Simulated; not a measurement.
```
Pt Ga
1.0
     4.19411    0.00000    0.00000
    -2.09705    3.63220    0.00000
     0.00000    0.00000    5.13828
Pt Ga
2 3
Direct
  0.33333 0.66667 0.16000
  0.66667 0.33333 0.84000
  0.00000 0.00000 0.00000
  0.33333 0.66667 0.63300
  0.66667 0.33333 0.36700
```

Space group P-3m1; not relaxed (largest force 0.6 eV/Å); computed pressure about 8 GPa in this cell; computed without spin polarisation.

Computed with DFT, PAW plane waves, r2SCAN.

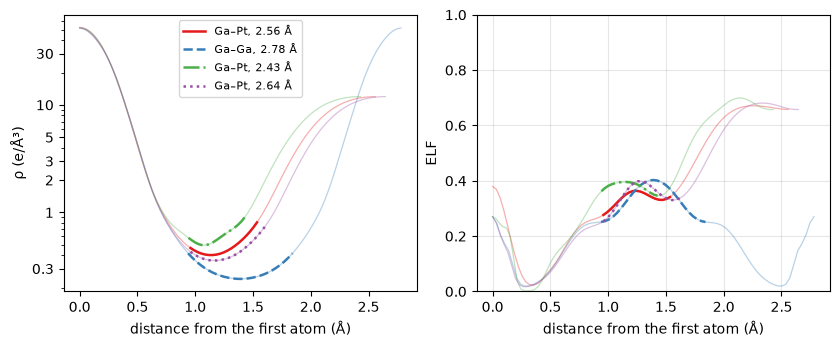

Ga3Pt2. Valence electron density and electron localisation function along straight lines between neighbouring atoms. Thin, pale parts lie inside the atomic spheres.

In a PAW calculation such maps are meaningful between the atoms, not at the nuclei.

Compare the contacts.

Ga–Pt (2.56 Å): ρ is about 0.44 e/Å³ halfway; the ELF is about 0.35 at the midpoint.
Ga–Ga (2.78 Å): the density is about 0.24 e/Å³ at the midpoint; the ELF is about 0.40 at the midpoint.
Ga–Pt (2.43 Å): ρ is about 0.58 e/Å³ halfway, with its minimum of 0.5 e/Å³ about 1.1 Å from Ga; the ELF is about 0.40 at the midpoint.
Ga–Pt (2.64 Å): ρ at the midpoint is about 0.39 e/Å³; the ELF is about 0.40 at the midpoint.

Time and hardware: the run behind this (5 atoms in its input) took 76 s of wall time on one thread (processor not recorded). Launch command: `dft run input.yaml --threads 1 --pin off --max-ram 2560MiB --backend cpu --events-out ev --progress --plain --runs-dir out`. The program was a development build.
